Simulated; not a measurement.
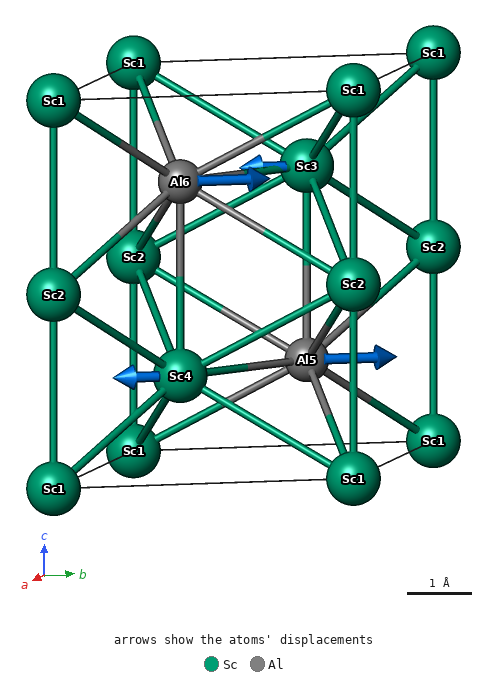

Phonons of crystalline Sc₂Al, space group P6₃/mmc (No. 194), at the zone centre. The optical levels lie at 93, 141 (×2), 164 (×2), 198, 200 (×2), 217, 221, 233, 291 (×2), 296 (×2) cm⁻¹. One mode is drawn. The blue arrows give the relative displacements of the atoms. A ball-and-stick model of the cell of the calculation, seen slightly off an axis.

These are results of DFT PBE, scalar-relativistic, plane waves, PAW, not measurements. Set-up: plane-wave cutoff 420 eV; k-point mesh 12 × 12 × 6; occupations fermi dirac; smearing width 0.15 eV; no spin polarisation.

The frequencies depend somewhat on the k-mesh and the smearing.

**To which level does it belong?**

The level at 296 cm⁻¹. This is the E₁u mode (doubly degenerate; one member of the set is drawn), the highest optical level, infrared-active by symmetry. The Sc (2a) atoms hardly move; the Al sublattice moves against the Sc (2d) sublattice, along b; the kinetic energy is shared as Al 59 %, Sc 41 %. In this calculation the crystal has no gap, so free carriers would screen its infrared response.

The PBE phonon run behind this took 37 min on one thread of Intel Xeon Platinum 8488C (Sapphire Rapids), with a peak memory of 2.1 GiB. Launch command: `dft run input.yaml --threads 1 --pin off --max-ram 2560MiB --backend cpu --events-out ev --progress --plain --runs-dir out`. The host was shared with other jobs. The program was a development build.
